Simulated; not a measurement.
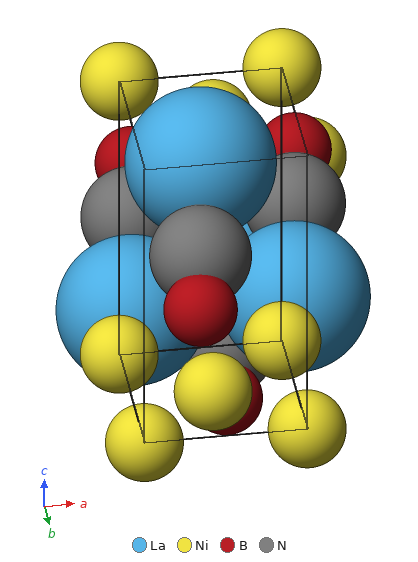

Structure drawing (space-filling), viewed from a general direction. The frame is the conventional unit cell; atoms at its boundary are shown with their periodic copies.

LaNiBN, space group P4/nmm (No. 129), a = 3.71 Å, b = 3.71 Å, c = 7.33 Å, α = 90.00°, β = 90.00°, γ = 90.00°.

Setup: DFT PBEsol, scalar-relativistic, plane waves, PAW; plane-wave cutoff 420 eV, k-points about 0.30 Å⁻¹ apart, Gaussian smearing of 0.05 eV, no spin polarisation (a spin-restricted run, not always the ground state).

### Does it come out as a metal, or with a gap?

A metal: bands cross the Fermi level.

### Would the cell expand or shrink if it could?

The computed pressure is 0.0 GPa, close to zero.

Provenance: a structure as deposited in the Crystallography Open Database. Earlier steps of the study, as a rule a relaxation of our own, may have changed the cell and positions, so they can lie some per cent off the listed ones. The program was used for an electronic-structure calculation on it.

Cost: the PBEsol single point behind this (16 atoms in its input) took 1.7 s (wall time) on 8 threads of Arm Neoverse V2, with a peak memory of 0.85 GiB. The host was shared, so the time is rough. The program was a development build.
